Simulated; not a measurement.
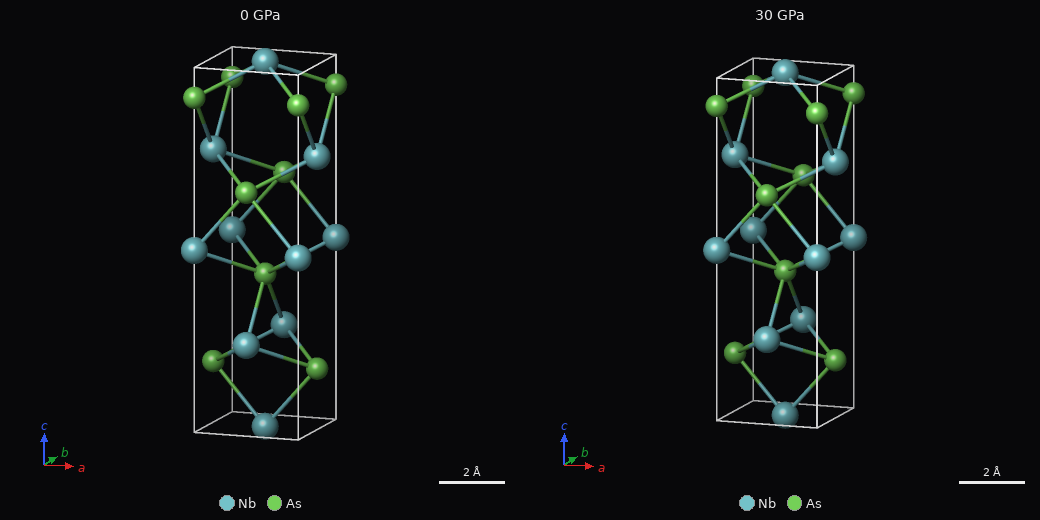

NbAs, space group I4₁md (No. 109), relaxed (cell and atoms) under a series of hydrostatic pressures; the conventional cell is drawn at the lowest and the highest, to one scale (sticks follow a distance rule). The start was a structure as deposited in the Crystallography Open Database.

Alike in all runs: unnamed code; functional PBEsol; potentials built-in PAW; cutoff 420 eV; k mesh 11 × 11 × 11 on the run's cell of 4 atoms; occupations fermi-dirac, width 0.05 eV; no spin polarisation; no spin-orbit coupling.

| pressure (GPa) | volume (Å³/atom) | a (Å) | c (Å) |
| --- | --- | --- | --- |
| 0.0 | 17.146 | 3.440 | 11.594 |
| 2.0 | 16.955 | 3.429 | 11.534 |
| 5.0 | 16.690 | 3.415 | 11.450 |
| 10.0 | 16.289 | 3.393 | 11.317 |
| 20.0 | ? | ? | ? |
| 30.0 | 15.051 | 3.326 | 10.885 |

Q: What equation of state do the given rows imply, and what volume does it predict for the missing row?

A: The fit gives V0 = 17.14 Å³/atom, B0 = 175 GPa and B0′ = 4.2, which puts the volume at 20.0 GPa at 15.61 Å³/atom. The run gave volume 15.611 Å³/atom; a 3.357 Å; c 11.083 Å.

Q: Which axis yields most up to 30 GPa?

A: The c axis: a −3.3 %, c −6.1 %, against −12.2 % in volume.

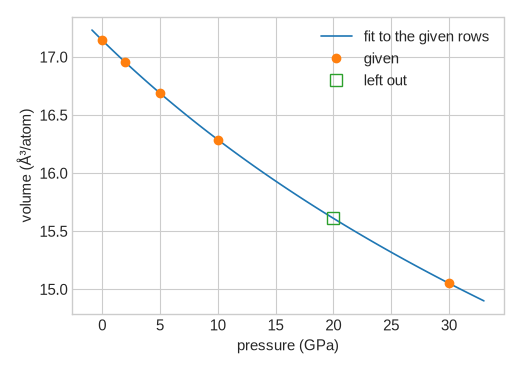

Volume against pressure, with the fit. The structure was kept in its own symmetry, so a change to another phase within this range wouldn't be seen. The gaps aren't listed, since this mesh can miss the band edges.

Caveat: the plane-wave basis is chosen anew once the cell has moved, so the energies of steps on either side of that aren't comparable.

Timing: 6 timed runs behind this (PBEsol cell relaxation; inputs of 4 atoms) took 59 s to 2 min of wall time each (median 94 s), on 2 threads of Arm Neoverse V2. Launch command: `dft run input.yaml --threads 2 --pin off --max-ram 5632MiB --backend cpu --events-out ev --progress --plain --runs-dir out`. The hosts were shared, and the program was a development build.
